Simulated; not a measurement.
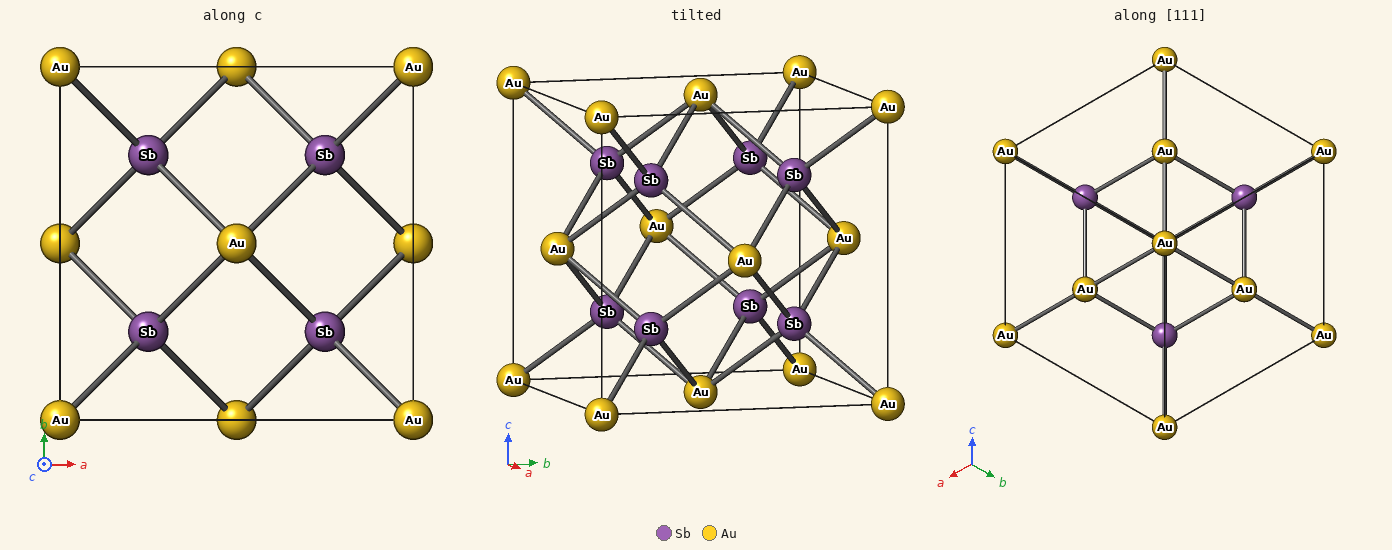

The image is a ball-and-stick drawing of a crystal, viewed along the c axis, slightly off an axis and along [111]. Lines trace the edges of the conventional unit cell. Cell: a = 6.668 Å, b = 6.668 Å, c = 6.668 Å, α = 90.00°, β = 90.00°, γ = 90.00°.

Describe this structure.

- The formula is Sb2Au.
- The structure has Fm-3m (No. 225) symmetry and a face-centred cubic lattice.
- The arrangement is known as antifluorite.
- The cell comprises 4 formula units: 8 Sb, 4 Au.
- Each Sb has four Au in a tetrahedral arrangement at about 2.9 Å. The coordination shell of Au holds eight Sb in a cubic arrangement at about 2.9 Å.
- The bonds build a three-dimensional framework.

Starting structure: a structure based on an entry of the Crystallography Open Database. The cell was then strained or its atoms displaced on purpose. A calculation with the program used it as input.

At this level of theory the cell isn't at rest (compressed, at 9 GPa), so its distances can differ from those at equilibrium, the more so the softer the solid.

Cost: the PBE single point behind this (3 atoms in its input) took 7.7 s of wall time on one thread of Arm Neoverse V1. Launch command: `dft run input.yaml --threads 1 --pin off --max-ram 2560MiB --backend cpu --events-out ev --progress --plain --runs-dir out`. The host was shared, and the program was a development build.
